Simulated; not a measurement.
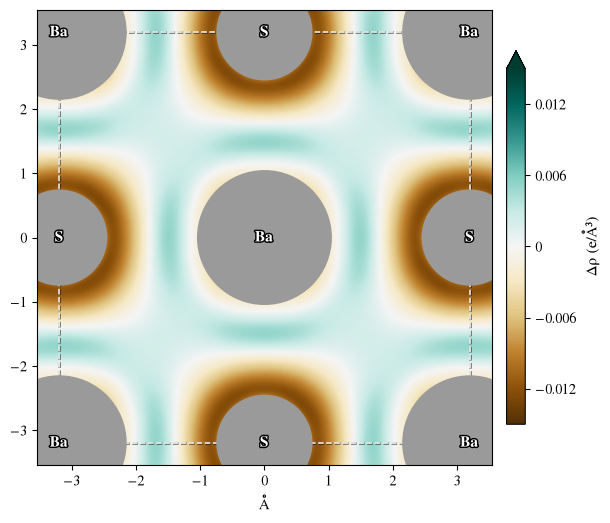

BaS: difference of two self-consistent densities at the same geometry, ρ(PBEsol) − ρ(r2SCAN), on the (001) plane of the conventional cell. Grey discs cover the cores, where the PAW densities can't be compared. Cores are masked to 1.0 Å (Ba) and 0.7 Å (S).

Space group Fm-3m.

Both runs: unnamed code, scalar-relativistic, plane waves and PAW, cutoffs of 420 and 500 eV, same k-points and PAW files (made with PBE).

What differs between the two levels of theory?

Answer. Against r2SCAN, and outside the masked cores, the largest gain, 0.005 e/Å³, lies 1.5 Å from a barium nucleus and 1.7 Å from a sulfur one, and the largest loss lies at the edge of the masked core of S.
Bader charges are Ba +1.47 and S −1.47 e with r2SCAN and Ba +1.40 and S −1.40 e with PBEsol.
At this volume the pressure is 1 GPa with r2SCAN and −1 GPa with PBEsol.
The gap on the mesh is 2.55 eV with r2SCAN and 2.08 eV with PBEsol.

Of two timed runs behind this (inputs of 2 atoms), the shorter took 13 s of wall time and the longer 20 s, on one thread of Arm Neoverse N1. The hosts were shared, so the times are rough. The program was a development build.
